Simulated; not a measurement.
**Hf$_{16}$SiO$_{32}$: single-point calculation (part 2 of 2)**

The same run, continued: Hf$_{16}$SiO$_{32}$ (defect cell, 49 atoms in the cell); DFT PBE, scalar-relativistic, plane waves, PAW, spin-polarised; cutoff 420 eV, 2×2×2 k-mesh, Gaussian smearing of 0.05 eV, collinear spins. The structure derives from a Materials Project entry.

## Output, continued
```
  atom  48  O     -0.00954985     0.00585595     0.00327653
  atom  49  Si     0.01473029    -0.00666014    -0.01398779
  max |Σ_I F_I| component: 1.86e-5 eV/Å
--- Band table (eV; the first three rows and the last of 16) ---
  k-point 0 ↑: bands = ["-44.3589", "-44.2782", "-44.2713", "-44.2308", "-44.2122", "-44.2055", "-44.1673", "-44.1206", "-44.1179", "-44.1044", ... 158 levels left out ..., "6.0626", "6.0634", "6.0680", "6.0693", "6.0711", "6.0727", "6.0763", "6.0782", "6.0834", "6.0877", "6.0897", "6.0918", "6.0932", "6.0973", "6.0992", "6.1036", "6.1053", "6.1078", "6.1092", "6.1127", "6.1191", "6.1214", "6.1263", "6.1323", "6.1350", "6.1353", "6.1420", "6.1472", "6.1530",
      "6.1612", "6.1681", "6.1784", "6.1889", "6.6637", "6.6665", "6.7251", "6.7310", "6.7731", "6.8084", "6.8231", "9.3356", "10.4511", "10.5804", "10.7165", "10.7697", "10.8302", "10.8931", "10.9347", "11.1060", "11.1984", "11.3018", "11.3627", "11.3731", "11.4152", "11.4894", "11.5538", "11.5853", "11.6289", "11.6312", "11.6834", "11.8018", "11.9013", "11.9312", "12.0083", "12.0432", "12.1695", "12.2110", "12.2891", "12.3304",
      "12.3505", "12.3900", "12.4884", "12.5327", "12.5834", "12.6323", "12.6850", "12.7293", "12.7948", "12.8386", "12.8920", "12.9867", "13.0660", "13.1700", "13.2092", "13.2737", "13.2797", "13.3918", "13.4534", "13.5108", "13.6035", "13.6359", "13.6624", "13.7358", "13.8036", "13.8481", "13.8565", "13.8943", "13.9077", "14.0049", "14.0416", "14.0881", "14.1010", "14.1857", "14.2487", "14.2841", "14.3432", "14.3841", "14.4100", "14.4878",
      "14.5693", "14.5822", "14.6339", "14.7068", "14.7890", "14.8279", "14.9027", "14.9519", "14.9800", "14.9878", "15.0597", "15.0858", "15.0950", "15.1746", "15.3085", "15.3275", "15.4026", "15.4951", "15.5186", "15.5838", "15.6514", "15.7655", "15.7991", "15.8697", "15.9296", "16.0085", "16.1631", "16.4741", "18.9111", "19.9995", "20.6715", "20.8343", "20.9467", "20.9876", "21.1397", "21.2246", "21.2904", "21.3714", "21.4099", "21.4682",
      "21.5984", "21.6053", "21.6241", "21.7045", "21.7726", "21.9204", "21.9487", "21.9636", "22.0420", "22.0828", "22.0939", "22.1722", "22.2948", "22.3859", "22.3887", "22.5064", "22.6019", "22.6331", "22.6740", "22.7274", "22.8661", "22.8784", "22.9820", "23.0492", "23.1029", "23.2375", "23.2403", "23.3024", "23.3627", "23.4356", "23.4698", "23.6177", "23.6566", "23.7110", "23.7981", "23.8945", "23.9147", "24.0069", "24.0915", "24.1823",
      "24.3172", "24.3951", "24.4229", "24.5113", "24.5943", "24.6887", "24.7405", "24.8152", "24.9449", "24.9555", "25.0269"]
  k-point 1 ↑: bands = ["-44.3589", "-44.2782", "-44.2713", "-44.2308", "-44.2122", "-44.2055", "-44.1673", "-44.1207", "-44.1179", "-44.1044", ... 158 levels left out ..., "6.0579", "6.0658", "6.0669", "6.0693", "6.0729", "6.0748", "6.0771", "6.0801", "6.0843", "6.0868", "6.0896", "6.0912", "6.0932", "6.0970", "6.1000", "6.1032", "6.1050", "6.1071", "6.1094", "6.1121", "6.1193", "6.1224", "6.1267", "6.1302", "6.1338", "6.1352", "6.1412", "6.1476", "6.1520",
      "6.1618", "6.1677", "6.1787", "6.1899", "6.6635", "6.6664", "6.7249", "6.7308", "6.7729", "6.8082", "6.8231", "9.3765", "10.5840", "10.6375", "10.7125", "10.8384", "10.8921", "10.9128", "11.0023", "11.0674", "11.0948", "11.2290", "11.2689", "11.3627", "11.4249", "11.4570", "11.4889", "11.4999", "11.5372", "11.6581", "11.6799", "11.7880", "11.8652", "11.8697", "11.9719", "12.0130", "12.0781", "12.0908", "12.1813", "12.1926",
      "12.2025", "12.3023", "12.3477", "12.3771", "12.5144", "12.6690", "12.7070", "12.7974", "12.9023", "12.9825", "13.0017", "13.0425", "13.0838", "13.1610", "13.2389", "13.3135", "13.3958", "13.4368", "13.5151", "13.5319", "13.6442", "13.6629", "13.7157", "13.7891", "13.8339", "13.8461", "13.9147", "13.9766", "14.0630", "14.0862", "14.1113", "14.1766", "14.2572", "14.2820", "14.3238", "14.3353", "14.3708", "14.3902", "14.4716", "14.5395",
      "14.5528", "14.6109", "14.6344", "14.6503", "14.6968", "14.7297", "14.8147", "14.8539", "14.9145", "14.9290", "14.9857", "15.0358", "15.1798", "15.2263", "15.2510", "15.3207", "15.3548", "15.3860", "15.4867", "15.6485", "15.6527", "15.7190", "15.8159", "15.8662", "15.8890", "15.9938", "16.1925", "16.5678", "18.9653", "19.8598", "20.6577", "20.8239", "20.8855", "21.0490", "21.1648", "21.2249", "21.2946", "21.3061", "21.4221", "21.5189",
      "21.5259", "21.6027", "21.6700", "21.7395", "21.7860", "21.8919", "21.8997", "21.9601", "21.9700", "22.0527", "22.0819", "22.2402", "22.3369", "22.3817", "22.4038", "22.4939", "22.5282", "22.6353", "22.6901", "22.7173", "22.7709", "22.8441", "22.9998", "23.0968", "23.1715", "23.2012", "23.3294", "23.3741", "23.4553", "23.4800", "23.5768", "23.6417", "23.6812", "23.7489", "23.9068", "23.9674", "23.9989", "24.0197", "24.1507", "24.2010",
      "24.3217", "24.3499", "24.3538", "24.5353", "24.6206", "24.6994", "24.7519", "24.8130", "24.8590", "24.9539", "25.0672"]
  k-point 2 ↑: bands = ["-44.3589", "-44.2782", "-44.2713", "-44.2308", "-44.2122", "-44.2055", "-44.1673", "-44.1206", "-44.1179", "-44.1044", ... 158 levels left out ..., "6.0598", "6.0638", "6.0684", "6.0712", "6.0719", "6.0728", "6.0769", "6.0786", "6.0829", "6.0866", "6.0886", "6.0929", "6.0943", "6.0981", "6.0998", "6.1039", "6.1063", "6.1086", "6.1105", "6.1116", "6.1170", "6.1222", "6.1262", "6.1286", "6.1328", "6.1377", "6.1401", "6.1475", "6.1531",
      "6.1603", "6.1690", "6.1786", "6.1913", "6.6636", "6.6663", "6.7246", "6.7310", "6.7733", "6.8080", "6.8232", "9.4860", "10.4453", "10.5795", "10.7719", "10.8071", "10.9053", "10.9621", "11.0222", "11.1239", "11.1403", "11.1904", "11.2847", "11.3022", "11.3656", "11.4123", "11.4925", "11.5122", "11.5923", "11.6847", "11.7592", "11.7770", "11.7939", "11.8522", "11.9199", "11.9586", "12.0204", "12.0965", "12.2296", "12.2664",
      "12.3333", "12.3865", "12.4411", "12.5342", "12.5500", "12.5692", "12.6650", "12.7132", "12.7824", "12.8464", "12.9098", "13.0007", "13.0376", "13.1515", "13.2370", "13.3326", "13.3772", "13.4014", "13.4732", "13.5652", "13.6131", "13.6827", "13.7092", "13.7908", "13.8329", "13.8635", "13.8918", "13.9193", "13.9603", "14.0416", "14.1228", "14.1805", "14.2200", "14.2753", "14.2891", "14.3306", "14.3485", "14.4313", "14.4484", "14.4779",
      "14.5409", "14.6231", "14.6624", "14.7148", "14.7528", "14.8049", "14.8275", "14.9057", "14.9656", "15.0453", "15.0921", "15.1921", "15.1967", "15.2588", "15.3095", "15.3844", "15.4154", "15.4470", "15.5086", "15.5260", "15.6118", "15.6936", "15.7597", "15.8438", "15.9223", "15.9966", "16.0417", "16.6472", "18.9573", "19.8606", "20.6742", "20.7130", "20.9700", "21.0505", "21.0930", "21.2152", "21.2540", "21.3417", "21.3914", "21.5230",
      "21.5308", "21.5995", "21.6378", "21.7665", "21.7908", "21.8679", "21.8930", "21.9194", "22.0339", "22.0643", "22.1418", "22.2339", "22.2552", "22.3064", "22.4343", "22.4786", "22.5128", "22.5499", "22.6149", "22.7536", "22.7715", "22.8404", "22.9458", "23.0777", "23.1493", "23.1941", "23.2363", "23.3233", "23.4832", "23.5133", "23.5897", "23.6507", "23.7012", "23.8220", "23.8825", "23.9109", "24.0191", "24.0621", "24.1337", "24.2093",
      "24.2754", "24.3508", "24.4255", "24.4806", "24.5746", "24.5942", "24.7362", "24.7953", "24.9226", "24.9576", "24.9864"]
  k-point 7 ↓: bands = ["-44.3589", "-44.2782", "-44.2713", "-44.2308", "-44.2122", "-44.2055", "-44.1673", "-44.1206", "-44.1179", "-44.1044", ... 158 levels left out ..., "6.0582", "6.0638", "6.0655", "6.0683", "6.0747", "6.0752", "6.0774", "6.0805", "6.0829", "6.0838", "6.0904", "6.0909", "6.0935", "6.0955", "6.1010", "6.1029", "6.1063", "6.1095", "6.1119", "6.1138", "6.1186", "6.1204", "6.1257", "6.1290", "6.1332", "6.1379", "6.1402", "6.1474", "6.1523",
      "6.1599", "6.1710", "6.1805", "6.1920", "6.6636", "6.6664", "6.7244", "6.7312", "6.7731", "6.8085", "6.8231", "9.4645", "10.3861", "10.5167", "10.6594", "10.6846", "10.7681", "10.9098", "11.1060", "11.2057", "11.2362", "11.3128", "11.3640", "11.4145", "11.4273", "11.4668", "11.4797", "11.5571", "11.6593", "11.6779", "11.7251", "11.8111", "11.8567", "11.9213", "11.9292", "12.0259", "12.1142", "12.1529", "12.1599", "12.2036",
      "12.2607", "12.3247", "12.3513", "12.4489", "12.4867", "12.5668", "12.5821", "12.6104", "12.6480", "12.7690", "12.8894", "13.0091", "13.0728", "13.1684", "13.1778", "13.2161", "13.2527", "13.3170", "13.4046", "13.4596", "13.4848", "13.6881", "13.7220", "13.8201", "13.8660", "13.8792", "13.9055", "13.9480", "14.0449", "14.0798", "14.1495", "14.1927", "14.2170", "14.2504", "14.3537", "14.3913", "14.4341", "14.4701", "14.4982", "14.5337",
      "14.5630", "14.6162", "14.6468", "14.6804", "14.7180", "14.7501", "14.8598", "14.9007", "14.9303", "15.1302", "15.1428", "15.1619", "15.2514", "15.2904", "15.3425", "15.4069", "15.4474", "15.5465", "15.5653", "15.5777", "15.6502", "15.6819", "15.8157", "15.9313", "15.9786", "16.0339", "16.1080", "16.6423", "19.0137", "19.8394", "20.1769", "20.8112", "21.0307", "21.0859", "21.0934", "21.2206", "21.2471", "21.3528", "21.4345", "21.5338",
      "21.5554", "21.5760", "21.6427", "21.7128", "21.7955", "21.8362", "21.8776", "22.0089", "22.0227", "22.0732", "22.1006", "22.1647", "22.1808", "22.2853", "22.3705", "22.4195", "22.4487", "22.6086", "22.6671", "22.7358", "22.8186", "22.8964", "22.9350", "23.0182", "23.2039", "23.2677", "23.3325", "23.3469", "23.4350", "23.4731", "23.5255", "23.6589", "23.7246", "23.7608", "23.8980", "23.9708", "24.0357", "24.1087", "24.1504", "24.2709",
      "24.2826", "24.3269", "24.4109", "24.5264", "24.6186", "24.6277", "24.7614", "24.8207", "24.8677", "24.9486", "25.0266"]
--- Löwdin populations: 49 sites ---
  site symbol       q [e]    m [muB]
     0     Hf     24.6145    -0.0000
     1     Hf     24.6454    -0.0000
     2     Hf     24.6110    -0.0000
     3     Hf     24.7174    -0.0000
     4     Hf     24.6206    -0.0000
     5     Hf     24.6145    -0.0000
     6     Hf     24.9544    -0.0000
     7     Hf     24.6012    -0.0000
     8     Hf     24.6062    -0.0000
     9     Hf     24.6475    -0.0000
    10     Hf     24.6403    -0.0000
    11     Hf     24.7142     0.0000
    12     Hf     24.6111    -0.0000
    13     Hf     24.5833    -0.0000
    14     Hf     24.5925    -0.0000
    15     Hf     24.6106    -0.0000
    16      O      6.6453    -0.0000
    17      O      6.6136    -0.0000
    18      O      6.6561    -0.0000
    19      O      6.6511    -0.0000
    20      O      6.6355    -0.0000
    21      O      6.6608     0.0000
    22      O      6.6393    -0.0000
    23      O      6.6404    -0.0000
    24      O      6.6134    -0.0000
    25      O      6.6093    -0.0000
    26      O      6.6042    -0.0000
    27      O      6.6091     0.0000
    28      O      6.6030    -0.0000
    29      O      6.6253    -0.0000
    30      O      6.6247    -0.0000
    31      O      6.6230     0.0000
    32      O      6.6433    -0.0000
    33      O      6.6512     0.0000
    34      O      6.6485    -0.0000
    35      O      6.6563     0.0000
    36      O      6.6531    -0.0000
    37      O      6.6612    -0.0000
    38      O      6.6432    -0.0000
    39      O      6.6773     0.0000
    40      O      6.6676    -0.0000
    41      O      6.6765     0.0000
    42      O      6.6381    -0.0000
    43      O      6.6453    -0.0000
    44      O      6.6507    -0.0000
    45      O      6.6663    -0.0000
    46      O      6.6403     0.0000
    47      O      6.6329     0.0000
    48     Si      3.5218     0.0000
  spilling = 0.002594 (of n_electrons = 612.000000)
--- Bader charges: 49 sites ---
  site symbol  charge [e]  shift [e]    m [muB]
     0     Hf      2.6332     0.0059     0.0000
     1     Hf      2.5964     0.0062     0.0000
     2     Hf      2.6227     0.0060     0.0000
     3     Hf      2.5332     0.0043     0.0000
     4     Hf      2.6258     0.0060     0.0000
     5     Hf      2.6339     0.0052     0.0000
     6     Hf      2.2183     0.0052     0.0000
     7     Hf      2.6247     0.0055     0.0000
     8     Hf      2.6125     0.0058     0.0000
     9     Hf      2.5891     0.0058     0.0000
    10     Hf      2.6092     0.0063     0.0000
    11     Hf      2.5261     0.0051     0.0000
    12     Hf      2.6355     0.0061     0.0000
    13     Hf      2.6418     0.0057     0.0000
    14     Hf      2.6380     0.0056     0.0000
    15     Hf      2.6305     0.0061     0.0000
    16      O     -1.3218     0.0024     0.0000
    17      O     -1.3048     0.0032     0.0000
    18      O     -1.3189     0.0025     0.0000
    19      O     -1.3204     0.0027     0.0000
    20      O     -1.3299     0.0029     0.0000
    21      O     -1.3325     0.0023     0.0000
    22      O     -1.3099     0.0029     0.0000
    23      O     -1.3099     0.0027     0.0000
    24      O     -1.3073     0.0034     0.0000
    25      O     -1.3027     0.0034     0.0000
    26      O     -1.3114     0.0033     0.0000
    27      O     -1.2998     0.0029     0.0000
    28      O     -1.3111     0.0036     0.0000
    29      O     -1.3164     0.0032     0.0000
    30      O     -1.3122     0.0031     0.0000
    31      O     -1.3063     0.0029     0.0000
    32      O     -1.2984     0.0033     0.0000
    33      O     -1.3017     0.0031     0.0000
    34      O     -1.3020     0.0034     0.0000
    35      O     -1.3105     0.0027     0.0000
    36      O     -1.3135     0.0030     0.0000
    37      O     -1.3075     0.0029     0.0000
    38      O     -1.2958     0.0033     0.0000
    39      O     -1.4763     0.0025     0.0000
    40      O     -1.3250     0.0020     0.0000
    41      O     -1.5054     0.0019     0.0000
    42      O     -1.2957     0.0031     0.0000
    43      O     -1.3118     0.0030     0.0000
    44      O     -1.3064     0.0033     0.0000
    45      O     -1.3148     0.0028     0.0000
    46      O     -1.2904     0.0033     0.0000
    47      O     -1.2834     0.0033     0.0000
    48     Si      0.8833     0.0051     0.0000
  estimated error of the sums over rays = 5.5e-4 e
```

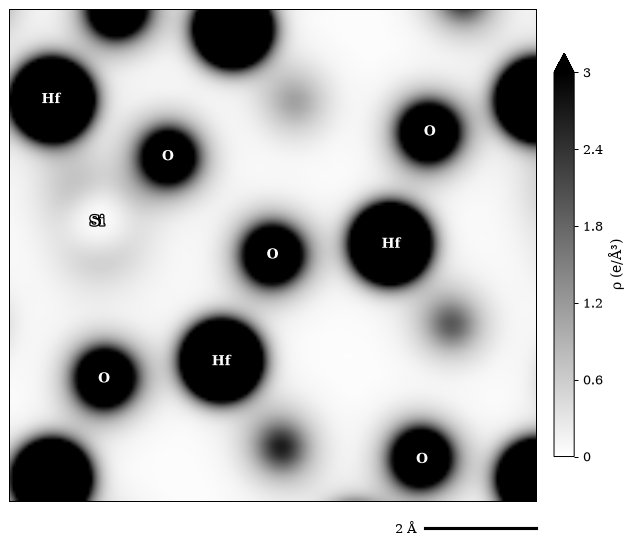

**Figure 1.** Valence pseudo-density on the (11̄0) plane of the calculation cell. The section cuts through Hf, O and Si sites. Si–O (1.73 Å): ρ at the midpoint is about 0.97 e/Å³. Hf–O (2.13 Å): the density is about 0.68 e/Å³ at the midpoint. Away from the nuclei the density in this plane falls to 0.03 e/Å³ at its lowest. The plotted fields are those of the smooth pseudo-waves, so they aren't physical inside the PAW spheres.

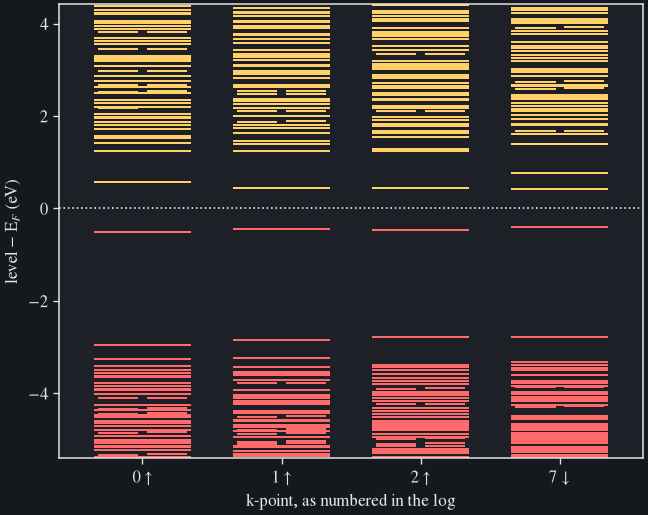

**Figure 2.** Kohn–Sham levels near the Fermi level (dotted) at the few k-points that the log prints; levels within 0.02 eV of each other stand side by side. Among these points the highest filled and lowest empty levels are 0.83 eV apart; the gap on the full mesh, 0.79 eV, has an edge at a point that isn't printed.

A run of the calculation behind this (49 atoms in its input) took 2.5 min on 4 threads of Intel Xeon Platinum 8488C (Sapphire Rapids), with a peak memory of 4.9 GiB. The command was `dft run input.yaml --threads 4 --pin off --max-ram 10240MiB --backend cpu --events-out ev --progress --plain --runs-dir out`. The host was shared, so the time is rough. The program was a development build.
